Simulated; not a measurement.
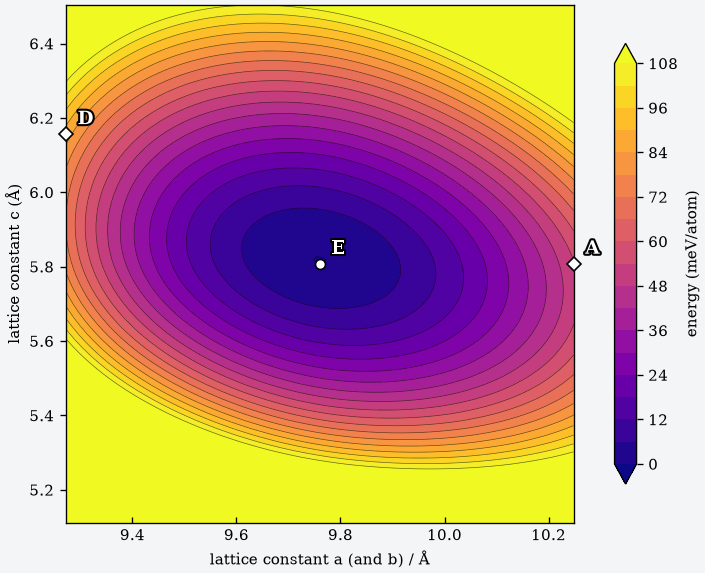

Ge (R-3, No. 148; 8 atoms in the cell). The energy is mapped over the lattice constants a and c of the conventional cell. First axis: lattice constant a (and b). Second axis: lattice constant c. Nothing is relaxed (fractional coordinates fixed). Grid: 5 × 5 points. Energies: meV/atom, counted from the lowest grid point. Method: DFT LDA, scalar-relativistic, plane waves, PAW. Settings: cutoff 420 eV, k-mesh 9×9×9, gaussian smearing 0.15 eV, no spin polarisation.

The picture shows filled contours, one colour for all values above the top of the scale, lettered points. Between grid points the surface is interpolated.

**Rank the lettered points by energy, lowest first.**

E (0 meV/atom), A (54 meV/atom), D (87 meV/atom).

PAW datasets: the set soft_1.

Cost: a run of the calculation behind this (8 atoms in its input) took 19 min of wall time on 4 threads of Arm Neoverse N1. The host was shared with other jobs. The program was a development build.
